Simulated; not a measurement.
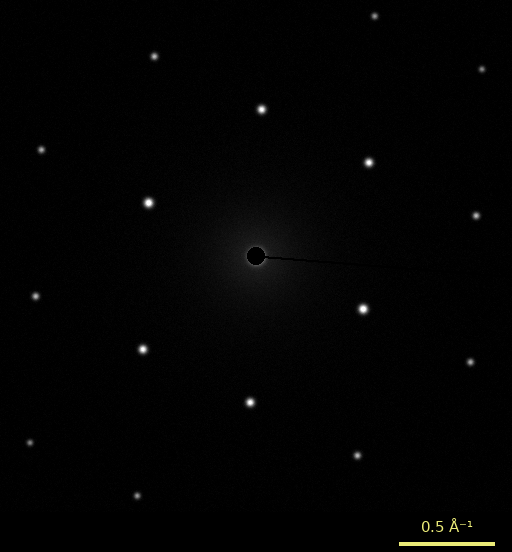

Kinematic zone-axis pattern, calculated for 200 keV electrons with B = 0.8 Å².

It belongs to W, space group Im-3m (No. 229), a = 3.17 Å. Structure: the end point of a relaxation with DFT, PAW plane waves, r2scan.

Which low-index zone axis gives this pattern?

The spots form a centred rectangular net whose two shortest vectors correspond to d = 1.58 Å and 1.29 Å, 65.9° apart. They index as 0 0 2 and 1 -2 1, so the zone axis is [210] (or an equivalent direction of <210>).

Which reflections of this zone are missing, and why?

The lattice centring (I) removes all reflections that break h + k + l = 2n.

Time and hardware: the run behind this took 8.8 s of wall time on 2 threads of Intel Xeon Platinum 8375C (Ice Lake), with a peak memory of 0.45 GiB. The host was shared with other jobs. The program was a development build.
